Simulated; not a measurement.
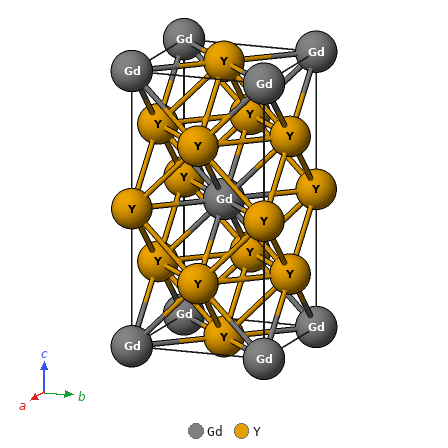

System: GdY₃, space group I4/mmm (No. 139). The picture shows the conventional cell.

The given structure:
```
Gd Y
1.0
    -2.44355    2.44355    4.87720
     2.44355   -2.44355    4.87720
     2.44355    2.44355   -4.87720
Gd Y
1 3
Direct
  0.00000 0.00000 0.00000
  0.75000 0.25000 0.50000
  0.25000 0.75000 0.50000
  0.50000 0.50000 0.00000
```

One of the inputs:
```
crystal:
  lattice:
    - [-2.4435497588, 2.4435497588, 4.8772029172]
    - [2.4435497588, -2.4435497588, 4.8772029172]
    - [2.4435497588, 2.4435497588, -4.8772029172]
  atoms:
    - { symbol: Gd, position: [0.0, 0.0, 0.0], spin: 8.06 }
    - { symbol: "Y", position: [0.75, 0.25, 0.5] }
    - { symbol: "Y", position: [0.25, 0.75, 0.5] }
    - { symbol: "Y", position: [0.5, 0.5, 0.0] }
basis:
  ecutwfc: 420
  ecutrho_ratio: 4
kpoints:
  mp_grid: { grid: [8, 8, 8] }
hamiltonian:
  xc: pbesol
  dispersion: d3bj
  hubbard:
    sites:
      - { species: Gd, l: f, u_eff: 6.0, starting_ns: start.occupation_matrices }
    ns_hold: { iters: 6 }
scf:
  occupations: { method: gaussian, width: 0.05 }
  lower_state_search: "off"
output:
  forces: true
  stress: true
  eigenvalues: true
  populations: true
magnetization:
  spin_polarized: true
relax:
  f_tol: 0.01
  max_steps: 40
  cell: { stress_tol: 0.1, fix: [volume] }
```

Launched with:
```bash
dft run input.yaml --threads 4 --pin off --max-ram 6144MiB --backend cpu --events-out ev --progress --plain --runs-dir out
```

Calculation: plane-wave density functional theory, PAW datasets, Gaussian smearing 0.05 eV: equation of state, the given zero-pressure cell scaled in volume with shape and atoms relaxed (as far as symmetry leaves them free). Level: PBEsol with D3(BJ), collinear spin. Hubbard U_eff: Gd 6 eV. The state reached is ferromagnetic.

exact exchange fraction 0; fraction rule fixed; exchange screening 0 1/Å; wave cutoff 420 eV; k mesh 8×8×8.

V(given) is 29.12 Å³/atom.

Describe the result: the energy above the given cell and pressure against V/V(given). The V/V(given) takes the values 0.96, 0.98, 1.00, 1.02, 1.04.

The energy above the given cell is 6.81 meV/atom at V/V(given) 0.96 and 6.44 meV/atom at 1.04; the lowest computed point is at V/V(given) 1.00 (0.00 meV/atom). The pressure falls from 1.95 GPa at V/V(given) 0.96 to −1.68 GPa at 1.04, and changes sign near 1.00. The bulk modulus is 45.5 GPa. The bulk modulus pressure slope is 3.32.

```json
{"V/V(given)": "0.96", "energy above the given cell (meV/atom)": "6.81", "pressure (GPa)": "1.95"}
{"V/V(given)": "0.98", "energy above the given cell (meV/atom)": "1.60", "pressure (GPa)": "0.93"}
{"V/V(given)": "1.00", "energy above the given cell (meV/atom)": "0.00", "pressure (GPa)": "-0.02"}
{"V/V(given)": "1.02", "energy above the given cell (meV/atom)": "1.70", "pressure (GPa)": "-0.89"}
{"V/V(given)": "1.04", "energy above the given cell (meV/atom)": "6.44", "pressure (GPa)": "-1.68"}
```

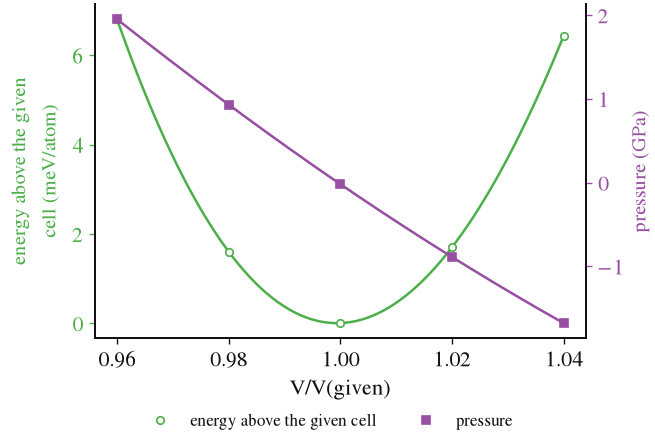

Limits of the calculation: filled bands differ between k-points; no spin-orbit coupling, which matters for these elements; state of the open shells carried from another run.

Cost: 5 of the runs behind this (inputs of 4 atoms) took 29 to 31 s of wall time each (median 30 s), on 4 threads of Arm Neoverse V1. The hosts were shared with other jobs. The program was a development build.
